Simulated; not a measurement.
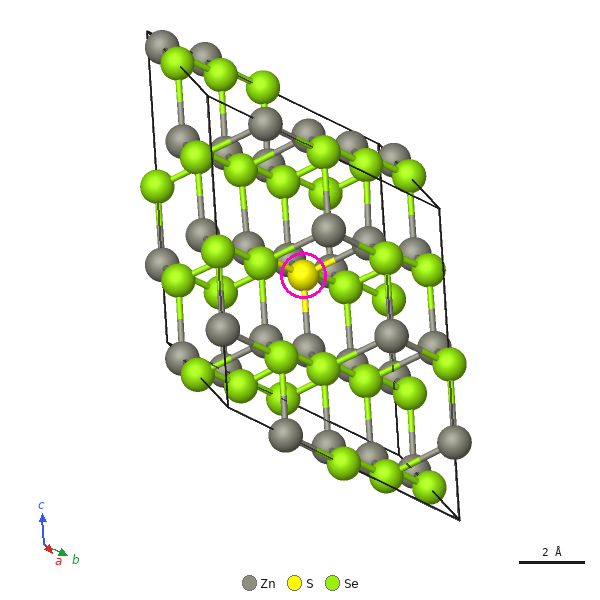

Drawn in the ball-and-stick manner and seen slightly off an axis. One supercell is outlined, and atoms on its boundary appear in each equivalent place. The host is ZnSe, in a cell of 32 sites, and the cell is neutral. A ring marks the defect's site.

Question: Identify the point defect.

Answer: Sulfur on a selenium site (a substitutional impurity). It is bonded to four Zn in a tetrahedral arrangement at about 2.3 Å.

The atoms were relaxed in the host's cell with DFT PBEsol, scalar-relativistic, plane waves, PAW.

Run time: the PBEsol relaxation behind this (32 atoms in its input) needed 41 s of wall time on 8 threads of Arm Neoverse V1, with a peak memory of 2.2 GiB. The machine was shared, so the time is rough. The program was a development build.
